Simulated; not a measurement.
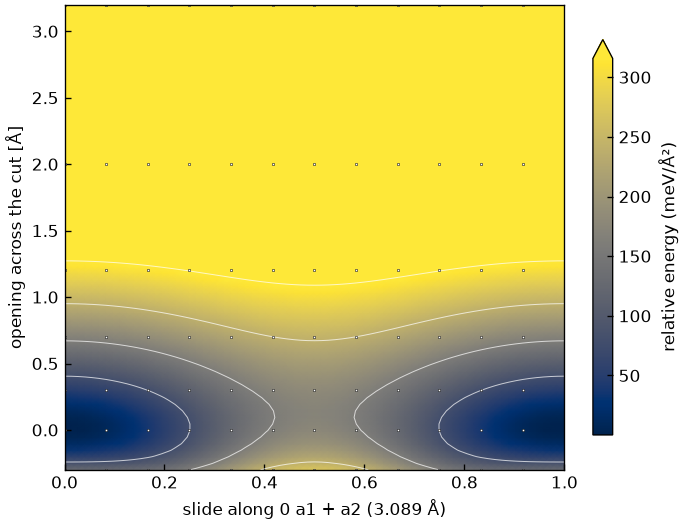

AlN (P6_3mc, No. 186; 8 atoms in the cell). 
- Rigid slide and opening across a plane, one cut a cell; the plane is (0 0 1) of the conventional cell, and the faces at the cut hold Al and N.
- The first coordinate is: slide along 0 a1 + a2 (3.089 Å); the second: opening across the cut.
- Nothing is relaxed (rigid halves).
- The grid has 12 × 7 points; 49 points were computed and 35 follow by symmetry.
- Points are written as (first, second).
- Energies: meV/Å², counted from the lowest grid point.
- The band gap closes in part of the range.
- These are results of DFT LDA, scalar-relativistic, plane waves, PAW, not measurements. Settings: cutoff 520 eV, k-mesh 8×8×3 in the order of the run's cell vectors, gaussian smearing 0.05 eV, no spin polarisation.

The picture shows a smooth colour map with a few white contour lines, dots at the grid points, one colour for all values above the top of the scale. Between grid points the surface is interpolated.

### Estimate the position of the minimum and the force constants in these coordinates.

The interpolated minimum is at the first coordinate ≈ 0.000, opening across the cut ≈ 0.00 Å. The curvatures there are about 23 eV and 15 eV/Å², with a cross term of about 0 eV/Å (per cell of 8.26 Å²). Round the minimum the two coordinates are nearly uncoupled.

PAW datasets: the set soft_1.

The run behind this (8 atoms in its input) needed 20 min (wall time) on 2 threads of Arm Neoverse N1. Command: `dft run input.yaml --threads 2 --pin off --max-ram 4096MiB --backend cpu --events-out ev --progress --plain --runs-dir out`. The host was shared with other jobs. The program was a development build.
